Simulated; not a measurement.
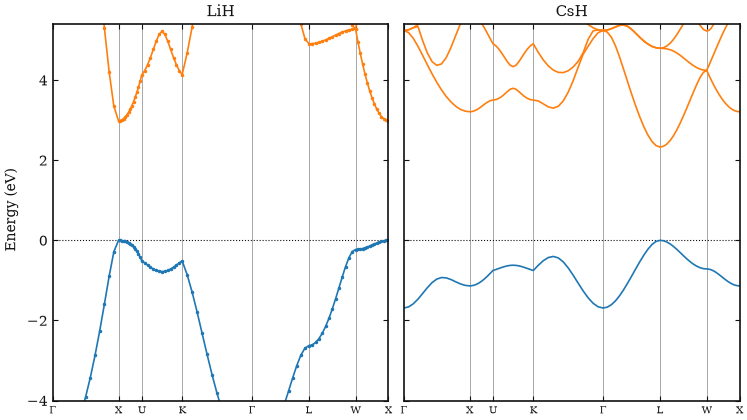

Band structures of two compounds with space group Fm-3m and 2 atoms in the cell that differ in one element, each in its own cell. Zero is the valence-band top, or the Fermi level for a metal. Method: DFT, PBE, all-electron LAPW, scalar-relativistic, no spin polarisation.

What does putting Cs in place of Li do to the gap?

Answer. Gaps along the path: LiH 2.98 eV (direct), at 8.0 Å³ per atom; CsH 2.33 eV (direct), at 32.4 Å³ per atom. Going from Li to the heavier Cs narrows the gap by 0.65 eV.

Time and hardware: of two timed runs behind this, the shorter took 3.2 s of wall time and the longer 8.9 s, on one thread of AMD EPYC 7R13 (Zen 3) or Arm Neoverse V1. Shared hosts; development build.
